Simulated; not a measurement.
## Run report: NiSi2, geometry relaxation (part 3 of 3)

Continued. System: NiSi2 (24 atoms in the cell). Method: DFT PBE, scalar-relativistic, plane waves, PAW, no spin polarisation; cutoff 420 eV, 1×1×14 k-mesh, Gaussian smearing of 0.05 eV. The structure derives from an entry of the Crystallography Open Database. It belongs to a series of runs on one base structure; here: wire along [1 1 0], 24 atoms a period.

Geometry of the input (Å; fractional positions):
```
16.7000  0.0000  0.0000
0.0000  18.8000  0.0000
0.0000  0.0000  3.8515
Si 0.2694  0.4638  0.0000
Si 0.7306  0.4638  0.0000
Si 0.6153  0.7535  0.5000
Si 0.6153  0.4638  0.5000
Ni 0.6153  0.6811  0.0000
Ni 0.6153  0.3914  0.0000
Si 0.6153  0.6086  0.5000
Si 0.6153  0.3189  0.5000
Si 0.2694  0.6086  0.0000
Si 0.7306  0.6086  0.0000
Ni 0.5000  0.5362  0.5000
Ni 0.5000  0.2465  0.5000
Si 0.3847  0.6086  0.5000
Si 0.3847  0.3189  0.5000
Si 0.5000  0.6086  0.0000
Si 0.5000  0.3189  0.0000
Ni 0.2694  0.5362  0.5000
Ni 0.7306  0.5362  0.5000
Si 0.5000  0.7535  0.0000
Si 0.5000  0.4638  0.0000
Si 0.3847  0.7535  0.5000
Si 0.3847  0.4638  0.5000
Ni 0.3847  0.6811  0.0000
Ni 0.3847  0.3914  0.0000
```

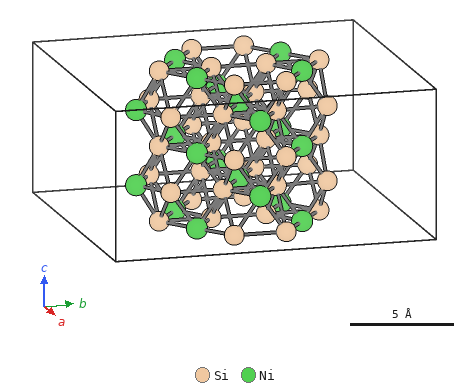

Figure 1. The geometry at step 5 of the log (ball-and-stick view of the 2 repeat of the cell, with the vacuum cut short, seen slightly off an axis).

Output, continued:
```
  k-point 7: bands = ["-104.3728", "-104.0278", "-104.0278", "-103.9607", "-103.9607", "-103.7116", "-103.7116", "-103.1005", "-64.7739", "-64.7636", "-64.7489", "-64.4755", "-64.4754", "-64.4668", "-64.4667", "-64.4301", "-64.4301", "-64.4036", "-64.4034", "-64.3341", "-64.3340", "-64.2601", "-64.2599", "-64.2004", "-64.2004", "-64.1180", "-64.1180", "-64.0373", "-64.0373", "-63.5643", "-63.5303", "-63.4923", "-10.4936", "-10.3883", "-9.7747", "-9.7745", "-9.3665", "-9.2050", "-8.7037", "-8.6042", "-8.4125", "-8.1694", "-7.7354", "-7.5623", "-7.5287", "-7.2870", "-7.0071", "-6.6714", "-6.6129", "-6.0158", "-5.2460", "-5.2030", "-4.9060", "-4.8812", "-4.6620", "-4.4693", "-4.4410", "-4.0545", "-4.0282", "-3.9611", "-3.9300", "-3.7858", "-3.5030", "-3.3972", "-3.3278", "-3.2752", "-3.2138", "-3.1644", "-3.0907", "-3.0423", "-3.0290", "-3.0191", "-3.0093", "-2.8838", "-2.8730", "-2.8643", "-2.7849", "-2.7684", "-2.7396", "-2.7306", "-2.7008", "-2.6521", "-2.6197", "-2.5420", "-2.5338", "-2.4768", "-2.3923", "-2.3668", "-2.2235", "-1.9802", "-1.9163", "-1.7999", "-1.7967", "-1.7735", "-1.6163", "-1.5902", "-1.3675", "-1.3481", "-1.3082", "-1.2497", "-1.0538", "-1.0181", "-0.6205", "-0.5551", "-0.2177", "-0.1388", "0.1273", "0.1323", "0.7459", "1.0295", "1.1415", "1.1642", "1.1752", "1.4423", "1.5746", "1.8075", "1.8857", "2.4788", "2.7292", "3.1627", "3.3957", "3.5053", "3.5602", "3.7865", "3.8358", "4.2918", "4.3275", "4.3308"]
--- Relaxed structure (6 steps of the walk, 5 accepted, 1 SCFs on fresh bases) ---
  F+E_penalty+E_count = -56888.87827020 eV   max|allowed force component| = 7.131e-3 eV/Å   (the final SCF, on the basis selected at the relaxed cell)
  cell:  # Å, volume = 1188.7400 Å³
    - [16.7, 0.0, 0.0]
    - [0.0, 18.8, 0.0]
    - [0.0, 0.0, 3.7862784252028394]
  atoms:
    - { symbol: Si, position: [0.2744226787889403, 0.4660332671244849, 0.0] }
    - { symbol: Si, position: [0.7255773212110598, 0.4660332671244849, 0.0] }
    - { symbol: Si, position: [0.6027400779771879, 0.7486782198906757, 0.49999999999999994] }
    - { symbol: Si, position: [0.6180038568798403, 0.46343718226352026, 0.49999999999999994] }
    - { symbol: Ni, position: [0.6143756390723276, 0.6779379212440261, 0.0] }
    - { symbol: Ni, position: [0.615528951341302, 0.3930887968192751, 0.0] }
    - { symbol: Si, position: [0.6181954981215747, 0.6072570434352944, 0.49999999999999994] }
    - { symbol: Si, position: [0.6150635464449156, 0.32233573040878977, 0.49999999999999994] }
    - { symbol: Si, position: [0.2745278288260808, 0.6065631048498258, 0.0] }
    - { symbol: Si, position: [0.7254721711739192, 0.6065631048498258, 0.0] }
    - { symbol: Ni, position: [0.5, 0.5354252609908714, 0.49999999999999994] }
    - { symbol: Ni, position: [0.5, 0.2580797865493173, 0.49999999999999994] }
    - { symbol: Si, position: [0.38180450187842513, 0.6072570434352944, 0.49999999999999994] }
    - { symbol: Si, position: [0.3849364535550845, 0.32233573040878977, 0.49999999999999994] }
    - { symbol: Si, position: [0.5, 0.6096012894753047, 0.0] }
    - { symbol: Si, position: [0.5, 0.32040843623285464, 0.0] }
    - { symbol: Ni, position: [0.27062767574193325, 0.5354470067872262, 0.49999999999999994] }
    - { symbol: Ni, position: [0.7293723242580666, 0.5354470067872262, 0.49999999999999994] }
    - { symbol: Si, position: [0.5, 0.7530262366360189, 0.0] }
    - { symbol: Si, position: [0.5, 0.4613560798693971, 0.0] }
    - { symbol: Si, position: [0.397259922022812, 0.7486782198906757, 0.49999999999999994] }
    - { symbol: Si, position: [0.38199614312015956, 0.46343718226352026, 0.49999999999999994] }
    - { symbol: Ni, position: [0.3856243609276722, 0.6779379212440261, 0.0] }
    - { symbol: Ni, position: [0.38447104865869774, 0.3930887968192751, 0.0] }
--- Löwdin populations: 24 sites ---
  site symbol       q [e]
     0     Si      4.1755
     1     Si      4.1755
     2     Si      4.0602
     3     Si      3.9872
     4     Ni     17.4963
     5     Ni     17.5041
     6     Si      3.9866
     7     Si      4.1334
     8     Si      4.1882
     9     Si      4.1882
    10     Ni     17.4922
    11     Ni     17.5358
    12     Si      3.9866
    13     Si      4.1334
    14     Si      3.9942
    15     Si      4.1362
    16     Ni     17.4943
    17     Ni     17.4943
    18     Si      4.0323
    19     Si      3.9966
    20     Si      4.0602
    21     Si      3.9872
    22     Ni     17.4963
    23     Ni     17.5041
  spilling = 0.013274 (of n_electrons = 208.000000)
```

File populations.tsv:
```
# site	symbol	l	j	q
# orbitals = lowdin
# n_electrons = 208.000000
# spilling = 0.013274
0	Si	0_3S	-	1.505042
0	Si	1_3P	-	2.670479
1	Si	0_3S	-	1.505042
1	Si	1_3P	-	2.670479
2	Si	0_3S	-	1.583390
2	Si	1_3P	-	2.476781
3	Si	0_3S	-	1.259667
3	Si	1_3P	-	2.727542
4	Ni	0_3S	-	1.984737
4	Ni	0_4S	-	0.583265
4	Ni	1_3P	-	5.993580
4	Ni	2_3D	-	8.934756
5	Ni	0_3S	-	1.984409
5	Ni	0_4S	-	0.606119
5	Ni	1_3P	-	5.993905
5	Ni	2_3D	-	8.919668
6	Si	0_3S	-	1.264950
6	Si	1_3P	-	2.721649
7	Si	0_3S	-	1.582393
7	Si	1_3P	-	2.551017
8	Si	0_3S	-	1.508635
8	Si	1_3P	-	2.679565
9	Si	0_3S	-	1.508635
9	Si	1_3P	-	2.679565
10	Ni	0_3S	-	1.984770
10	Ni	0_4S	-	0.611069
10	Ni	1_3P	-	5.995110
10	Ni	2_3D	-	8.901235
11	Ni	0_3S	-	1.990327
11	Ni	0_4S	-	0.540365
11	Ni	1_3P	-	5.990109
11	Ni	2_3D	-	9.015042
12	Si	0_3S	-	1.264950
12	Si	1_3P	-	2.721649
13	Si	0_3S	-	1.582393
13	Si	1_3P	-	2.551017
14	Si	0_3S	-	1.325667
14	Si	1_3P	-	2.668558
15	Si	0_3S	-	1.316412
15	Si	1_3P	-	2.819803
16	Ni	0_3S	-	1.986885
16	Ni	0_4S	-	0.572441
16	Ni	1_3P	-	5.992961
16	Ni	2_3D	-	8.941987
17	Ni	0_3S	-	1.986885
17	Ni	0_4S	-	0.572441
17	Ni	1_3P	-	5.992961
17	Ni	2_3D	-	8.941987
18	Si	0_3S	-	1.343848
18	Si	1_3P	-	2.688501
19	Si	0_3S	-	1.313068
19	Si	1_3P	-	2.683554
20	Si	0_3S	-	1.583390
20	Si	1_3P	-	2.476781
21	Si	0_3S	-	1.259667
21	Si	1_3P	-	2.727542
22	Ni	0_3S	-	1.984737
22	Ni	0_4S	-	0.583265
22	Ni	1_3P	-	5.993580
22	Ni	2_3D	-	8.934756
23	Ni	0_3S	-	1.984409
23	Ni	0_4S	-	0.606119
23	Ni	1_3P	-	5.993905
23	Ni	2_3D	-	8.919668
```

Trajectory as extended XYZ (Å, eV, eV/Å), 4 of the 7 frames kept, from step=1 to step=7:
```
24
Lattice="16.7000 0.0000 0.0000 0.0000 18.8000 0.0000 0.0000 0.0000 3.8515" Properties=species:S:1:pos:R:3:forces:R:3 step=1 energy=-56888.09351 pressure_GPa=-1.80
Si    4.4985    8.7191    0.0000    0.6053   0.3441   0.0000
Si   12.2015    8.7191    0.0000   -0.6053   0.3441   0.0000
Si   10.2758   14.1660    1.9258   -0.6115  -0.5865   0.0000
Si   10.2758    8.7191    1.9258    0.7621  -0.2942   0.0000
Ni   10.2758   12.8043    0.0000    0.0555  -0.2842   0.0000
Ni   10.2758    7.3574    0.0000   -0.1312   0.2702   0.0000
Si   10.2758   11.4426    1.9258    0.7591   0.3084   0.0000
Si   10.2758    5.9957    1.9258   -0.4331   0.1032   0.0000
Si    4.4985   11.4426    0.0000    0.6252  -0.3443   0.0000
Si   12.2015   11.4426    0.0000   -0.6252  -0.3443   0.0000
Ni    8.3500   10.0809    1.9258    0.0000   0.0432   0.0000
Ni    8.3500    4.6340    1.9258    0.0000   1.5872   0.0000
Si    6.4242   11.4426    1.9258   -0.7591   0.3084   0.0000
Si    6.4242    5.9957    1.9258    0.4331   0.1032   0.0000
Si    8.3500   11.4426    0.0000    0.0000   0.6209   0.0000
Si    8.3500    5.9957    0.0000    0.0000  -0.7207   0.0000
Ni    4.4985   10.0809    1.9258    0.4106  -0.0011   0.0000
Ni   12.2015   10.0809    1.9258   -0.4106  -0.0011   0.0000
Si    8.3500   14.1660    0.0000    0.0000  -0.0829   0.0000
Si    8.3500    8.7191    0.0000    0.0000  -0.4792   0.0000
Si    6.4242   14.1660    1.9258    0.6115  -0.5865   0.0000
Si    6.4242    8.7191    1.9258   -0.7621  -0.2942   0.0000
Ni    6.4242   12.8043    0.0000   -0.0555  -0.2842   0.0000
Ni    6.4242    7.3574    0.0000    0.1312   0.2702   0.0000
24
Lattice="16.7000 0.0000 0.0000 0.0000 18.8000 0.0000 0.0000 0.0000 3.7712" Properties=species:S:1:pos:R:3:forces:R:3 step=3 energy=-56888.86880 pressure_GPa=0.23
Si    4.5958    8.7563    0.0000   -0.0483  -0.0206   0.0000
Si   12.1042    8.7563    0.0000    0.0483  -0.0206   0.0000
Si   10.0491   14.0880    1.8856    0.0709   0.0004   0.0000
Si   10.3199    8.7090    1.8856   -0.0759   0.0191   0.0000
Ni   10.2563   12.7529    0.0000    0.0217   0.0013   0.0000
Ni   10.2682    7.3829    0.0000    0.0832   0.0215   0.0000
Si   10.3241   11.4198    1.8856   -0.0681   0.0096   0.0000
Si   10.2668    6.0549    1.8856    0.0453  -0.0050   0.0000
Si    4.5974   11.3960    0.0000   -0.0502   0.0817   0.0000
Si   12.1026   11.3960    0.0000    0.0502   0.0817   0.0000
Ni    8.3500   10.0695    1.8856    0.0000  -0.0125   0.0000
Ni    8.3500    4.8546    1.8856    0.0000  -0.2011   0.0000
Si    6.3759   11.4198    1.8856    0.0681   0.0096   0.0000
Si    6.4332    6.0549    1.8856   -0.0453  -0.0050   0.0000
Si    8.3500   11.4676    0.0000    0.0000  -0.0437   0.0000
Si    8.3500    6.0145    0.0000    0.0000   0.0809   0.0000
Ni    4.5307   10.0654    1.8856   -0.0584  -0.0400   0.0000
Ni   12.1693   10.0654    1.8856    0.0584  -0.0400   0.0000
Si    8.3500   14.1651    0.0000    0.0000   0.0099   0.0000
Si    8.3500    8.6720    0.0000    0.0000   0.0303   0.0000
Si    6.6509   14.0880    1.8856   -0.0709   0.0004   0.0000
Si    6.3801    8.7090    1.8856    0.0759   0.0191   0.0000
Ni    6.4437   12.7529    0.0000   -0.0217   0.0013   0.0000
Ni    6.4318    7.3829    0.0000   -0.0832   0.0215   0.0000
24
Lattice="16.7000 0.0000 0.0000 0.0000 18.8000 0.0000 0.0000 0.0000 3.7861" Properties=species:S:1:pos:R:3:forces:R:3 step=5 energy=-56888.87945 pressure_GPa=-0.02
Si    4.5824    8.7595    0.0000    0.0079   0.0098   0.0000
Si   12.1176    8.7595    0.0000   -0.0079   0.0098   0.0000
Si   10.0699   14.0767    1.8931   -0.0104   0.0023   0.0000
Si   10.3202    8.7117    1.8931    0.0015   0.0087   0.0000
Ni   10.2601   12.7476    0.0000    0.0142  -0.0048   0.0000
Ni   10.2782    7.3886    0.0000    0.0057   0.0036   0.0000
Si   10.3253   11.4200    1.8931   -0.0053  -0.0241   0.0000
Si   10.2708    6.0584    1.8931   -0.0015   0.0002   0.0000
Si    4.5829   11.4045    0.0000    0.0086  -0.0064   0.0000
Si   12.1171   11.4045    0.0000   -0.0086  -0.0064   0.0000
Ni    8.3500   10.0671    1.8931    0.0000   0.0048   0.0000
Ni    8.3500    4.8481    1.8931    0.0000   0.0126   0.0000
Si    6.3747   11.4200    1.8931    0.0053  -0.0241   0.0000
Si    6.4292    6.0584    1.8931    0.0015   0.0002   0.0000
Si    8.3500   11.4625    0.0000    0.0000  -0.0217   0.0000
Si    8.3500    6.0212    0.0000    0.0000  -0.0036   0.0000
Ni    4.5201   10.0661    1.8931    0.0048   0.0006   0.0000
Ni   12.1799   10.0661    1.8931   -0.0048   0.0006   0.0000
Si    8.3500   14.1557    0.0000    0.0000   0.0150   0.0000
Si    8.3500    8.6728    0.0000    0.0000   0.0132   0.0000
Si    6.6301   14.0767    1.8931    0.0104   0.0023   0.0000
Si    6.3798    8.7117    1.8931   -0.0015   0.0087   0.0000
Ni    6.4399   12.7476    0.0000   -0.0142  -0.0048   0.0000
Ni    6.4218    7.3886    0.0000   -0.0057   0.0036   0.0000
24
Lattice="16.7000 0.0000 0.0000 0.0000 18.8000 0.0000 0.0000 0.0000 3.7863" Properties=species:S:1:pos:R:3:forces:R:3 step=7 energy=-56888.87827 pressure_GPa=-0.00
Si    4.5829    8.7614    0.0000   -0.0006  -0.0021   0.0000
Si   12.1171    8.7614    0.0000    0.0006  -0.0021   0.0000
Si   10.0658   14.0752    1.8931    0.0045  -0.0038   0.0000
Si   10.3207    8.7126    1.8931    0.0019  -0.0022   0.0000
Ni   10.2601   12.7452    0.0000   -0.0020   0.0029   0.0000
Ni   10.2793    7.3901    0.0000   -0.0010  -0.0003   0.0000
Si   10.3239   11.4164    1.8931    0.0014   0.0034   0.0000
Si   10.2716    6.0599    1.8931    0.0016   0.0024   0.0000
Si    4.5846   11.4034    0.0000   -0.0032   0.0048   0.0000
Si   12.1154   11.4034    0.0000    0.0032   0.0048   0.0000
Ni    8.3500   10.0660    1.8931    0.0000   0.0015   0.0000
Ni    8.3500    4.8519    1.8931    0.0000   0.0010   0.0000
Si    6.3761   11.4164    1.8931   -0.0014   0.0034   0.0000
Si    6.4284    6.0599    1.8931   -0.0016   0.0024   0.0000
Si    8.3500   11.4605    0.0000    0.0000  -0.0071   0.0000
Si    8.3500    6.0237    0.0000    0.0000  -0.0015   0.0000
Ni    4.5195   10.0664    1.8931    0.0041  -0.0029   0.0000
Ni   12.1805   10.0664    1.8931   -0.0041  -0.0029   0.0000
Si    8.3500   14.1569    0.0000    0.0000   0.0029   0.0000
Si    8.3500    8.6735    0.0000    0.0000  -0.0012   0.0000
Si    6.6342   14.0752    1.8931   -0.0045  -0.0038   0.0000
Si    6.3793    8.7126    1.8931   -0.0019  -0.0022   0.0000
Ni    6.4399   12.7452    0.0000    0.0020   0.0029   0.0000
Ni    6.4207    7.3901    0.0000    0.0010  -0.0003   0.0000
```

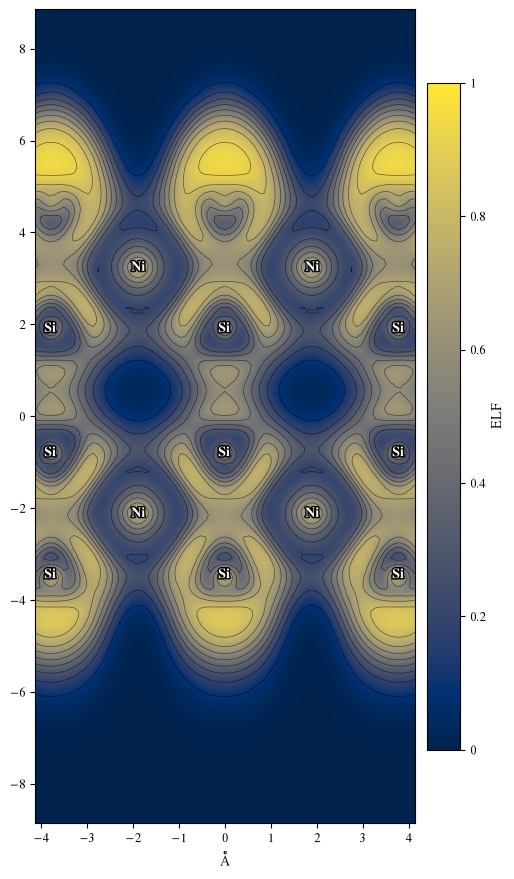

Figure 2. ELF on the (100) plane of the calculation cell, a cut from vacuum to vacuum. Si–Ni (2.31 Å): the ELF is about 0.50 at the midpoint. The strong features right at Ni lie inside the PAW spheres (semicore, d or f shells) and say nothing about bonding. The plotted fields are those of the smooth pseudo-waves, so they aren't physical inside the PAW spheres.

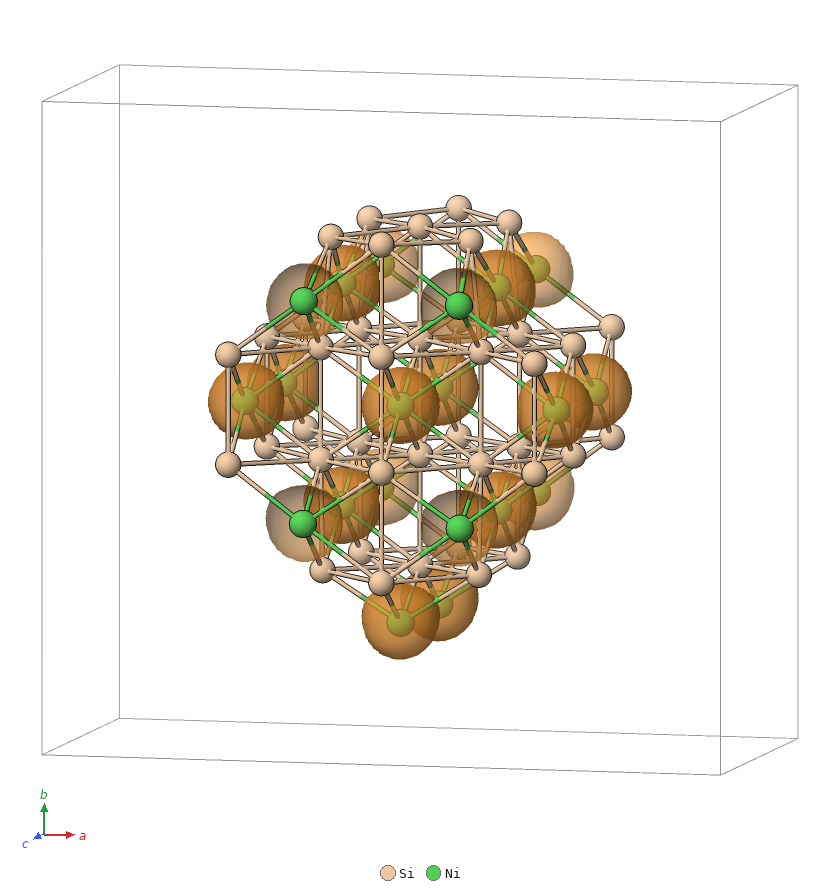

Figure 3. Isosurface of the valence charge density (pseudo) at 0.6 e/Å³ (orange), seen from the side, at a tilt. Sticks mark near contacts. At this value the density breaks into separate islands; it holds about 60 % of the electrons treated as valence (semicore included). It is pinched off along the Si–Ni (2.23 Å), Si–Si (2.56 Å), Si–Ni (2.27 Å) and Si–Ni (2.31 Å) contacts. On the grid the lowest density along these lines, outside the cores, is 0.52 e/Å³ (Si–Ni, 2.23 Å), 0.38 e/Å³ (Si–Si, 2.56 Å), 0.49 e/Å³ (Si–Ni, 2.27 Å) and 0.48 e/Å³ (Si–Ni, 2.31 Å).

The PBE cell relaxation behind this (24 atoms in its input) took 8.1 min of wall time on 4 threads of Intel Xeon at 2.7 GHz, with a peak memory of 3.4 GiB. Command: `dft run input.yaml --threads 4 --pin off --max-ram 11264MiB --backend cpu --events-out ev --progress --plain --runs-dir out`. The host was shared with other jobs. The program was a development build.
